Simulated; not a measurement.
# FeN: the cost of one run

Program: an electronic-structure code. Level of theory: DFT PBEsol, scalar-relativistic, plane waves, PAW. These are calculated values, not measurements.

**1. The starting structure**

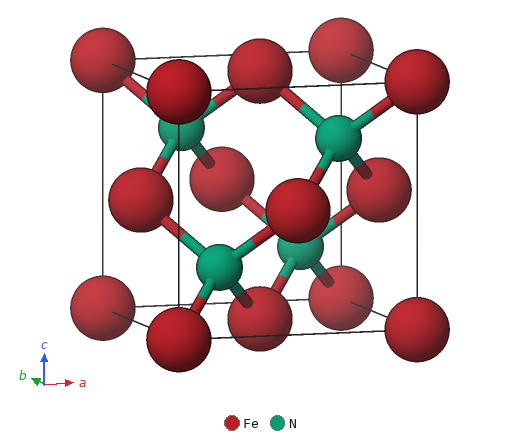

The starting structure, seen slightly off an axis (iron red, nitrogen teal). Atoms on the faces are drawn again on the opposite ones. The cell drawn here is the conventional one.

Structure file:

```cif
data_structure
_symmetry_space_group_name_H-M 'F-43m'
_symmetry_Int_Tables_number 216
_cell_length_a 4.3070
_cell_length_b 4.3070
_cell_length_c 4.3070
_cell_angle_alpha 90.000
_cell_angle_beta 90.000
_cell_angle_gamma 90.000
_cell_volume 79.90
loop_
_atom_site_label
_atom_site_type_symbol
_atom_site_symmetry_multiplicity
_atom_site_Wyckoff_symbol
_atom_site_fract_x
_atom_site_fract_y
_atom_site_fract_z
_atom_site_occupancy
Fe1 Fe 4 a 0.00000 0.00000 0.00000 1
N1 N 4 c 0.25000 0.25000 0.25000 1
```

Source of the structure: the Crystallography Open Database.

**2. A first look at the start**

input.yaml reads:

```yaml
crystal:
  lattice:
    - [0.0, 2.1535, 2.1535]
    - [2.1535, 0.0, 2.1535]
    - [2.1535, 2.1535, 0.0]
  atoms:
    - { symbol: Fe, position: [0.0, 0.0, 0.0], spin: 4.0 }
    - { symbol: "N", position: [0.75, 0.75, 0.75] }
basis:
  ecutwfc: 420
kpoints:
  mp_grid: { grid: [8, 8, 8] }
hamiltonian:
  xc: pbesol
scf:
  occupations: { method: gaussian, width: 0.1 }
  lower_state_search: "off"
output:
  forces: true
  stress: true
  eigenvalues: true
  populations: true
magnetization:
  spin_polarized: true
```

Command:

```bash
> dft run input.yaml --threads 1 --pin off --max-ram 1228MiB --backend cpu --events-out ev --progress --plain --runs-dir out
```

**Question.** How long does this run take on 1 thread of an x86-64 CPU, shared host, and how much memory does it need?

About 3.7 s, with a peak of 0.38 GiB.
